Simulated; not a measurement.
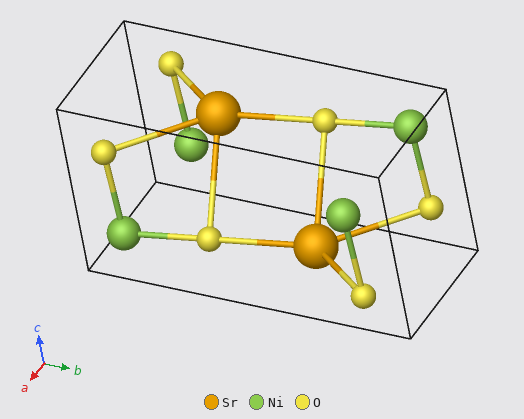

Crystal structure, ball-and-stick style, seen from a general direction. One simulation cell is framed, with atoms on its boundary repeated.

```xyz
8
Lattice="3.5874 0.0000 0.0000 1.7937 -8.1956 0.0000 0.0000 0.0000 -3.9220" Properties=species:S:1:pos:R:3 pbc="T T T"
Sr    1.7937   -2.7701   -2.9415
Sr    3.5874   -5.4255   -0.9805
Ni    1.7937   -7.1957   -2.9415
Ni    3.5874   -0.9999   -0.9805
O     3.5874   -0.9015   -2.9415
O     1.7937   -7.2941   -0.9805
O     1.7937   -5.2288   -2.9415
O     3.5874   -2.9668   -0.9805
```

Electronic-structure method: DFT, PAW plane waves, PBEsol. Parameters: a 420 eV plane-wave basis, a 5×3×5 sampling of the Brillouin zone, Fermi-Dirac smearing of 0.1 eV, spinor wavefunctions.

**What moments result, and how are they ordered?**

In the lowest state found: ferromagnetic (within this cell). Site moments: 2 Ni +0.6 μB. The net spin moment of the whole cell is 1.5 μB, including what lies between the atoms and on sites without an arrow.

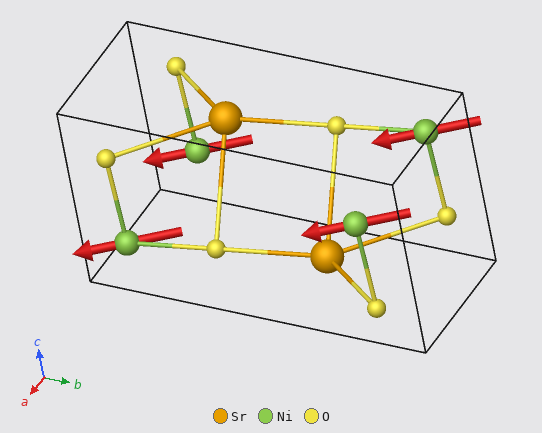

Arrows are the site magnetic moments above 0.25 μB (those induced on non-metal atoms are left out); longer means larger, in their computed directions (spin part only); red points roughly along the largest moment (counted as +), blue roughly against it and purple across it. The run used spinors without spin-orbit coupling, so the overall direction is arbitrary.

The geometry is that of a structure as deposited in the Crystallography Open Database, scaled to 100.5 % of the listed volume, without relaxation. It was run through an electronic-structure code as a DFT input.

At this level of theory the cell isn't at rest (stretched, at -8 GPa and force components up to 0.9 eV/Å), so its distances can differ from those at equilibrium, the more so the softer the solid, and its magnetic state may change on relaxation.

The run behind this (8 atoms in its input) took 64 s of wall time on 4 threads (processor not recorded). The program was a development build.
